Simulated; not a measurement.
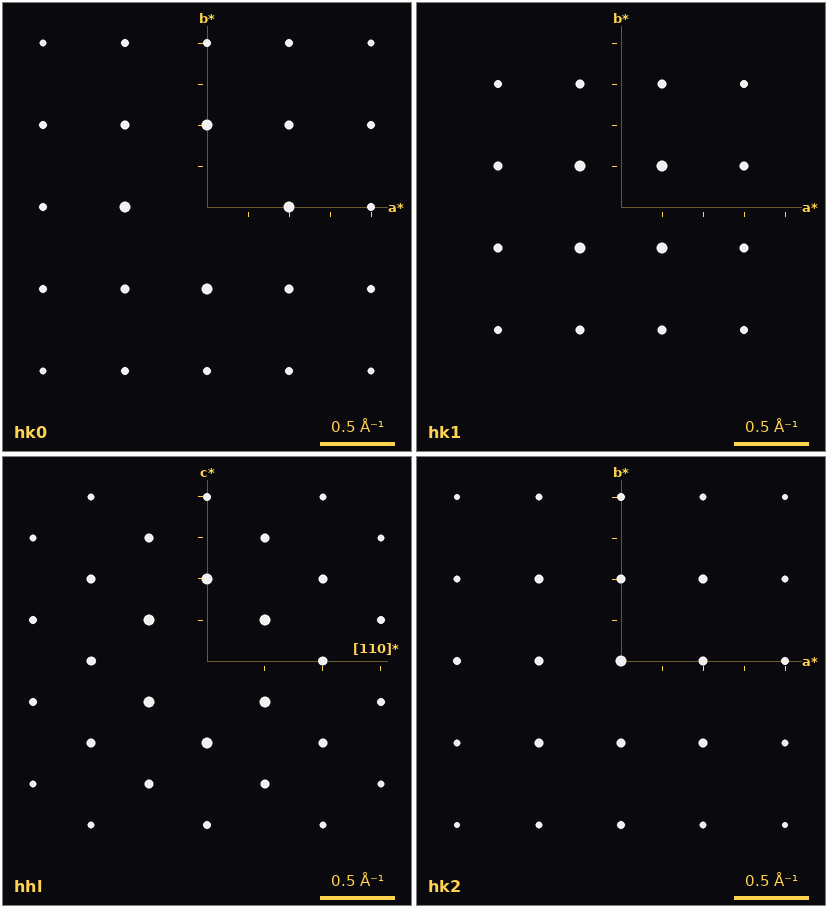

Simulated precession-type sections (X-rays; kinematic intensities, B = 0.5 Å²). The ticks mark integer indices of the conventional cell.

### Read the reciprocal cell and give the direct cell.

a* = 0.280, b* = 0.280, c* = 0.280 Å⁻¹; the cell is cubic with a = 3.58 Å.

### Which reflection conditions do the layers show?

Reflections are present only under these conditions. hkl: h + k = 2n, h + l = 2n; hk0: h = 2n, k = 2n; hhl: h + l = 2n; h00: h = 2n. The lattice is face-centred (F).

### Which space groups fit?

The intensities have Laue symmetry m-3m (the hk0 layer shows 4mm, hk1 shows 4mm). With these conditions the candidates are F432 (No. 209), F-43m (No. 216), Fm-3m (No. 225). Diffraction geometry alone does not choose among them; the structure has Fm-3m. The compound is Cu. Structure: the end point of a relaxation with the program, DFT, r2SCAN, plane waves (500 eV) with PAW, scalar-relativistic.

Timing: the r2SCAN relaxation behind this took 16 s of wall time on one thread (processor not recorded). The program was a development build.
